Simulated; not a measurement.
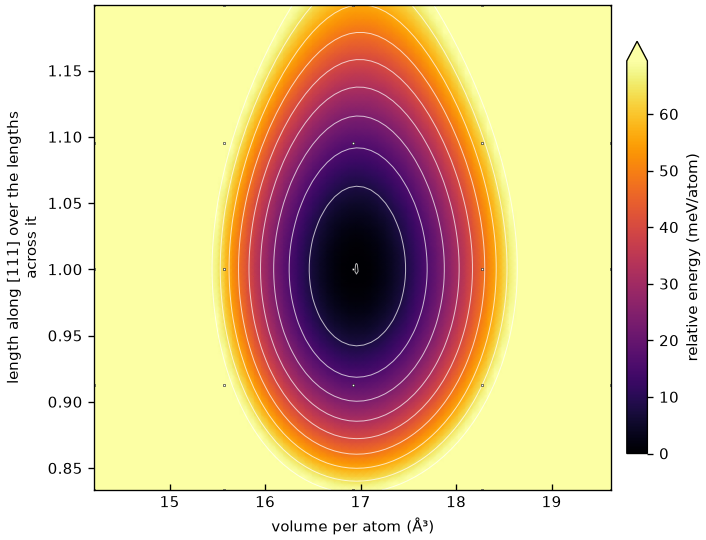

ZrS (Fm-3m, No. 225; 2 atoms in the cell). The energy is mapped over volume and the cell's shape. Coordinates scanned: (1) volume per atom; (2) length along [111] over the lengths across it, relative to the cubic cell. Nothing is relaxed (symmetry fixes all fractional coordinates). The grid has 5 × 5 points. Points are written as (first, second). Energies are in meV/atom, from the lowest grid point. Computed with DFT LDA, scalar-relativistic, plane waves, PAW. Settings: cutoff 420 eV, k-mesh 16×16×16, gaussian smearing 0.15 eV, no spin polarisation.

The picture shows a smooth colour map with a few white contour lines, dots at the grid points, one colour for all values above the top of the scale. Between grid points the surface is interpolated.

> Where is the minimum, and how stiff is the well along each coordinate?

The interpolated minimum is at volume per atom ≈ 16.92 Å³, the second coordinate ≈ 1.000. The curvatures there are about 0.11 eV/(Å³)² and 9.1 eV, with a cross term of about 0 eV/Å³ (per cell of 2 atoms). Round the minimum the two coordinates are nearly uncoupled.

PAW datasets: the set soft_1.

Timing: the run behind this (2 atoms in its input) needed 8.2 min of wall time on one thread of Intel Xeon Platinum 8259CL (Skylake/Cascade Lake). Launch command: `dft run input.yaml --threads 1 --pin off --max-ram 2048MiB --backend cpu --events-out ev --progress --plain --runs-dir out`. The host was shared, and the program was a development build.
